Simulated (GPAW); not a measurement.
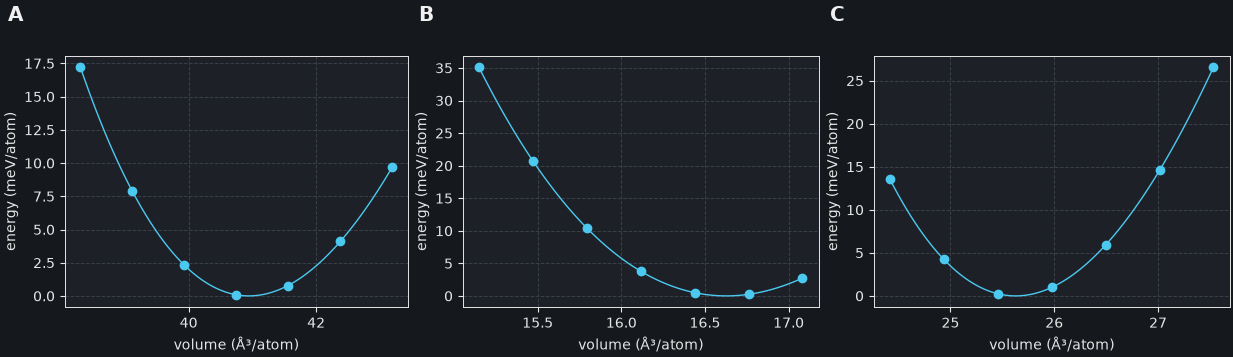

Each panel shows the energy against volume for one of these solids: Al, Im-3m (No. 229); HgI₂, Cmc2_1 (No. 36); SnSeS, P3m1 (No. 156).

Method: PAW DFT in plane waves, on a grid or in atomic orbitals, no spin polarisation; energies at scaled volumes of the given cell, shape and fractions fixed, counted from the fit's minimum, third-order Birch-Murnaghan fit (GPAW 26.7.0). Level: PBEsol.

Q: Which panel belongs to which solid?

A: A is HgI₂ (energy from 0.08 meV/atom to 17.21 meV/atom, V0 40.95 Å³/atom, B0 28.1 GPa); B is Al (energy from 0.24 meV/atom to 35.11 meV/atom, V0 16.63 Å³/atom, B0 73.5 GPa); C is SnSeS (energy from 0.26 meV/atom to 26.55 meV/atom, V0 25.63 Å³/atom, B0 69 GPa).

For HgI₂, limits of the calculation: spin-orbit coupling left out, heavy elements; shape and atomic fractions are frozen while scaling, which makes layered, chain and framework solids too stiff.

For SnSeS, limits of the calculation: shape and atomic fractions are frozen while scaling, which makes layered, chain and framework solids too stiff.

Run times: 3 timed runs behind this (PBEsol equation of state) took 16 s to 6.3 min of wall time each, on 1 to 4 threads or MPI ranks of various AMD EPYC and Arm Neoverse processors. The hosts were shared with other jobs.
